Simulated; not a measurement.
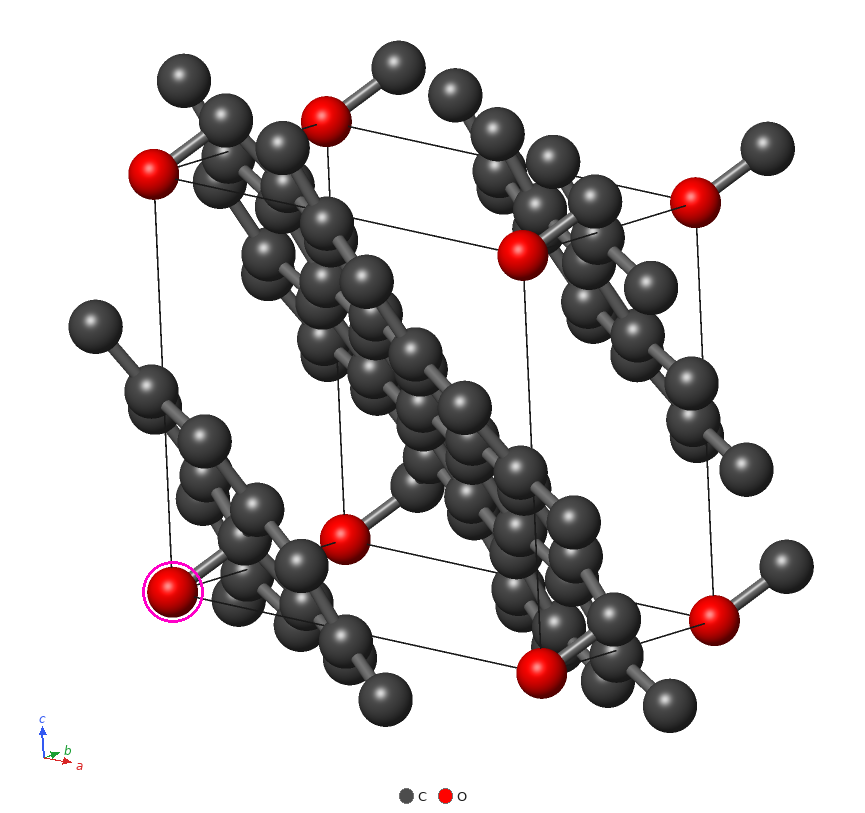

The figure gives a ball-and-stick picture of the atoms, viewed slightly off an axis. The frame is the simulation cell; atoms at its boundary are shown with their periodic copies. The bonded neighbours beyond the faces are included.

Cell constants: a = 6.613 Å, b = 6.619 Å, c = 6.619 Å, α = 96.28°, β = 96.34°, γ = 96.34°.

The composition is C$_{32}$O.

Q: Describe the bonded network.

A: The contacts within bonding distance build C32O layers parallel to (111).

Q: What sits at the ringed site, and what is around it?

A: It is the only oxygen atom in the cell, bonded to one C at about 1.4 Å.

Origin of the cell: a structure listed in the Materials Project, repeated into a supercell with a point defect put in. Later steps of the study changed the cell or its atoms. The program was used for an electronic-structure calculation on it.

Time and hardware: a run of the PBE+D3(BJ) path search behind this (33 atoms in its input) took 41 s of wall time on 4 threads of AMD EPYC 9R45 (Zen 5), with a peak memory of 1.4 GiB. The host was shared, so the time is rough. The program was a development build.
